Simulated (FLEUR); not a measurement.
# Energy of SiC along an even scaling of the cell

System: SiC (F-43m, 2 atoms in the cell).
Method: Kohn-Sham DFT of a periodic cell, PBEsol, all-electron, no spin polarisation (FLEUR MaX-R8.1 (later development tree)).

The 7 runs differ only in the geometry, by an even scaling of the cell at fixed fractional positions. The structure derives from an entry of the Crystallography Open Database.

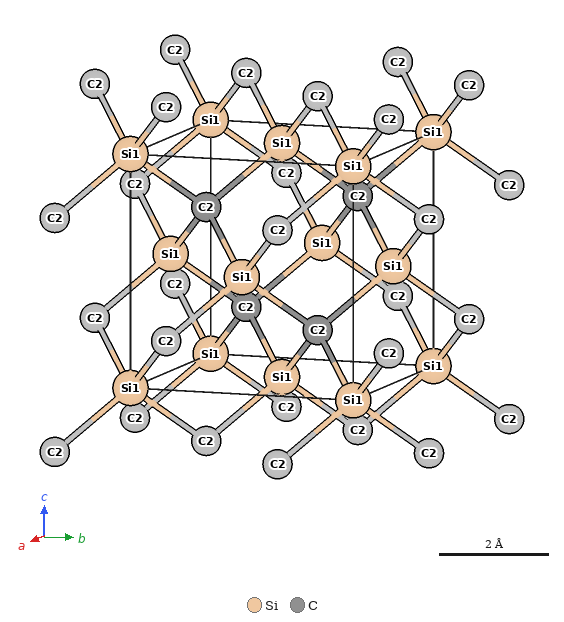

Figure 1. The structure of run 4 (ball-and-stick view of the cell 4 times as large as that of the calculation, set on its symmetry axes, seen slightly off an axis; neighbours outside the cell are drawn fainter; atoms are numbered from 1 in the order of the input). An atom can appear more than once, as a periodic image.

## Input of run 4
```
<?xml version="1.0" encoding="UTF-8" standalone="no"?>
<fleurInput fleurInputVersion="0.39">
   <comment>
      SiC                                                                                                 
   </comment>
   <calculationSetup>
      <cutoffs Kmax="5.7" Gmax="17.7" GmaxXC="17.7" numbands="0"/>
      <scfLoop itmax="60" minDistance="0.00001" maxIterBroyd="15" imix="Anderson" alpha="0.05" precondParam="0.0" spinf="2.0" sdNocoIR="T"/>
      <coreElectrons ctail="T" frcor="F" kcrel="0" coretail_lmax="0"/>
      <xcFunctional name="PBEs" relativisticCorrections="F"/>
      <magnetism jspins="1"/>
      <soc l_soc="F" theta="0.0" phi="0.0" spav="F"/>
      <expertModes spex="0" secvar="F"/>
      <geometryOptimization l_f="F" forcealpha="1.0" forcemix="BFGS" epsdisp="0.00001" epsforce="0.00001"/>
      <ldaU l_linMix="F" mixParam="0.05" spinf="1.0"/>
   </calculationSetup>
   <cell>
      <bzIntegration valenceElectrons="16.0" mode="hist" fermiSmearingEnergy="0.00183747">
         <kPointListSelection listName="default-1"/>
         <!-- k-points included here -->
         <xi:include xmlns:xi="http://www.w3.org/2001/XInclude" href="kpts.xml"> </xi:include>
      </bzIntegration>
      <!-- symmetry operations included here -->
      <xi:include xmlns:xi="http://www.w3.org/2001/XInclude" href="sym.xml"> </xi:include>
      <bulkLattice scale="1.0">
         <bravaisMatrix>
            <row-1>    0.0000000000000000     4.1177132255033992     4.1177132255033992</row-1>
            <row-2>    4.1177132255033992     0.0000000000000000     4.1177132255033992</row-2>
            <row-3>    4.1177132255033992     4.1177132255033992     0.0000000000000000</row-3>
         </bravaisMatrix>
      </bulkLattice>
   </cell>
   <atomSpecies>
      <species name="Silicon (Si)" element="Si" atomicNumber="14">
         <mtSphere radius="1.72" gridPoints="585" logIncrement="0.019"/>
         <atomicCutoffs lmax="8" lnonsphr="8"/>
         <electronConfig flipSpins="F">
            <coreConfig>(1s1/2)</coreConfig>
            <valenceConfig>(2s1/2) (2p1/2) (2p3/2) (3s1/2) (3p1/2) (3p3/2)</valenceConfig>
            <stateOccupation state="(3p1/2)" spinUp="0.333333" spinDown="0.333333"/>
            <stateOccupation state="(3p3/2)" spinUp="0.666667" spinDown="0.666667"/>
         </electronConfig>
         <energyParameters s="3" p="3" d="3" f="4"/>
         <lo type="SCLO" l="0" n="2" eDeriv="0"/>
         <lo type="SCLO" l="1" n="2" eDeriv="0"/>
         <lo type="SCLO" l="2" n="3" eDeriv="2"/>
         <lo type="SCLO" l="3" n="4" eDeriv="2"/>
      </species>
      <species name="Carbon (C)" element="C" atomicNumber="6">
         <mtSphere radius="1.49" gridPoints="507" logIncrement="0.02"/>
         <atomicCutoffs lmax="8" lnonsphr="8"/>
         <electronConfig flipSpins="F">
            <coreConfig>(1s1/2)</coreConfig>
            <valenceConfig>(2s1/2) (2p1/2) (2p3/2)</valenceConfig>
            <stateOccupation state="(2p1/2)" spinUp="0.333333" spinDown="0.333333"/>
            <stateOccupation state="(2p3/2)" spinUp="0.666667" spinDown="0.666667"/>
         </electronConfig>
         <energyParameters s="2" p="2" d="3" f="4"/>
         <lo type="SCLO" l="0" n="2" eDeriv="2"/>
         <lo type="SCLO" l="1" n="2" eDeriv="2"/>
         <lo type="SCLO" l="2" n="3" eDeriv="2"/>
      </species>
   </atomSpecies>
   <atomGroups>
      <atomGroup species="Silicon (Si)">
         <relPos label="                   1">.0000000000 .0000000000 .0000000000</relPos>
         <force calculate="T" relaxXYZ="TTT"/>
      </atomGroup>
      <atomGroup species="Carbon (C)">
         <relPos label="                   2">-1.000/4.000 -1.000/4.000 -1.000/4.000</relPos>
         <force calculate="T" relaxXYZ="TTT"/>
      </atomGroup>
   </atomGroups>
   <output dos="F" band="F" slice="F">
      <checks vchk="F" cdinf="F"/>
      <bandDOS minEnergy="-.5*Htr" maxEnergy="0.5*Htr" sigma="0.015" storeEVData="T"/>
      <vacuumDOS vacdos="F" integ="F" star="F" nstars="0" locx1="0.0" locy1="0.0" locx2="0.0" locy2="0.0" nstm="0" tworkf="0.0"/>
      <unfoldingBand unfoldBand="F" supercellX="1" supercellY="1" supercellZ="1"/>
      <plotting iplot="0" polar="F">
         <plot TwoD="T" vec1="  1.0  0.0  0.0" vec2="  0.0  1.0  0.0" vec3="  0.0  0.0  1.0" zero="  0.0  0.0  0.0" file="plot"/>
      </plotting>
      <chargeDensitySlicing numkpt="0" minEigenval="0.0" maxEigenval="0.0" nnne="0" pallst="F"/>
      <specialOutput eonly="F"/>
      <moessbauerParams electricFieldGradient="T" isomerShift="T" coreHyperfine="T" valenceHyperfine="T"/>
      <magneticCircularDichroism mcd="F" energyLo="-10.0" energyUp="0.0"/>
   </output>
  <!-- We include the file relax.xml here to enable relaxations (see documentation) -->
  <xi:include xmlns:xi="http://www.w3.org/2001/XInclude" href="relax.xml"> <xi:fallback/> </xi:include>
</fleurInput>
```

Command:
```bash
inpgen -f crystal.txt -profile fastHighL; fleur_MPI
```

Lattice vectors (Å) and fractional positions of run 4:
```
   0.000000    2.179000    2.179000
   2.179000    0.000000    2.179000
   2.179000    2.179000    0.000000
Si  0.000000  0.000000  0.000000
C   0.750000  0.750000  0.750000
```

Run 3 has the same physical settings and fractional positions; its lattice vectors (Å) are:
```
   0.000000    2.164375    2.164375
   2.164375    0.000000    2.164375
   2.164375    2.164375    0.000000
```

## Results, with one run withheld

```tsv
run	volume per atom (Å³)	free energy per atom, from the lowest run given (meV)	gap on the mesh (eV)
1	9.725	27.41	1.19
2	9.932	11.57	1.21
3	10.139	?	?
4	10.346	0.00	1.24
5	10.553	3.06	1.26
6	10.760	11.27	1.28
7	10.967	24.17	1.29
```

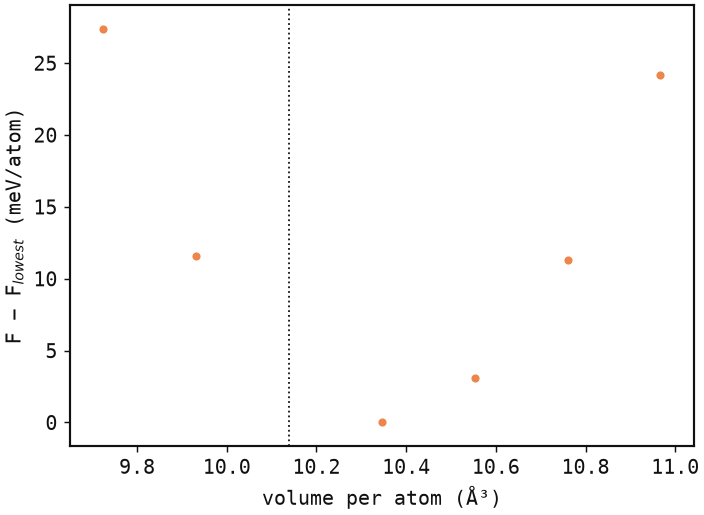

Figure 2. Free energy per atom of the runs given; the dotted line marks run 3.

What should run 3 give?

A cubic polynomial in V^(−2/3) (the Birch–Murnaghan form), fitted to the 6 runs given, misses them by at most 0.01 meV per atom. With x = V^(−2/3) − 0.21036 Å⁻², it reads F = 0.055454 − 288.12 x + 3.6104e+05 x² − 1.108e+05 x³ (meV per atom). At run 3 it gives 2.65 meV per atom, and the run itself gives 2.65. The fit has its minimum at 10.335 Å³ per atom, where V d²F/dV² gives 221 GPa: the bulk modulus at this level, since symmetry fixes the shape and the positions. The gap on the mesh goes, without turning, from 1.19 eV in run 1 to 1.29 eV in run 7; run 3 has 1.23 eV. These are gaps of this functional on this mesh, which can miss the band edges; they aren't the measured gap.

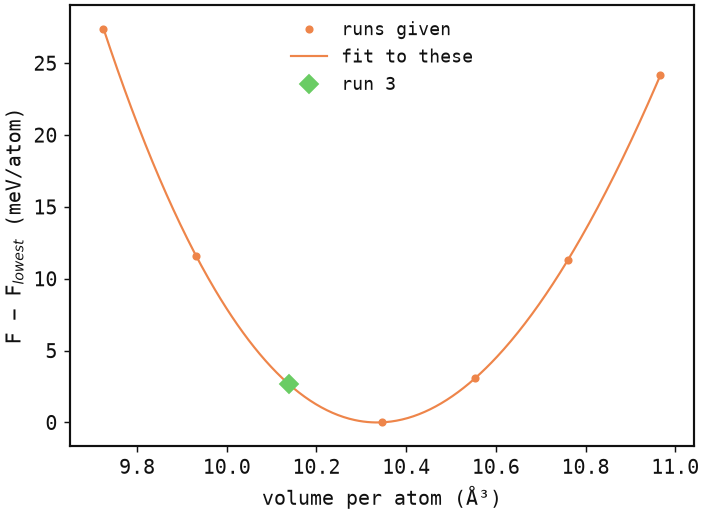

Figure 3. The fit and the withheld run.

## End of the output (run 3)
```
[...]

 Iteration:     6   Distance:       0.18191221 me/bohr^3
Nuclear radius smaller than smallest radial mesh point for atom type 2 -- skipping its core isomer shift
Nuclear radius smaller than smallest radial mesh point for atom type 2 -- skipping its isomer shift

 Iteration:     7   Distance:       0.15024779 me/bohr^3
Nuclear radius smaller than smallest radial mesh point for atom type 2 -- skipping its core isomer shift
Nuclear radius smaller than smallest radial mesh point for atom type 2 -- skipping its isomer shift

 Iteration:     8   Distance:       0.02248175 me/bohr^3
Nuclear radius smaller than smallest radial mesh point for atom type 2 -- skipping its core isomer shift
Nuclear radius smaller than smallest radial mesh point for atom type 2 -- skipping its isomer shift

 Iteration:     9   Distance:       0.01032671 me/bohr^3
Nuclear radius smaller than smallest radial mesh point for atom type 2 -- skipping its core isomer shift
Nuclear radius smaller than smallest radial mesh point for atom type 2 -- skipping its isomer shift

 Iteration:    10   Distance:       0.00272690 me/bohr^3
Nuclear radius smaller than smallest radial mesh point for atom type 2 -- skipping its core isomer shift
Nuclear radius smaller than smallest radial mesh point for atom type 2 -- skipping its isomer shift

 Iteration:    11   Distance:       0.00273281 me/bohr^3
Nuclear radius smaller than smallest radial mesh point for atom type 2 -- skipping its core isomer shift
Nuclear radius smaller than smallest radial mesh point for atom type 2 -- skipping its isomer shift

 Iteration:    12   Distance:       0.00005890 me/bohr^3
Nuclear radius smaller than smallest radial mesh point for atom type 2 -- skipping its core isomer shift
Nuclear radius smaller than smallest radial mesh point for atom type 2 -- skipping its isomer shift

 Iteration:    13   Distance:       0.00000716 me/bohr^3

 ********************************************************************
 Run finished successfully
 Stop message:
   all done
 ********************************************************************
```

Wall time of the runs with 2 atoms in the input: PBEsol equation of state (6 runs), 77 s to 2 min each; PBEsol single point, 92 s. They ran on one thread of Arm Neoverse V2. The times give a sense of scale, and aren't a controlled comparison. The hosts were shared, so the times are rough.
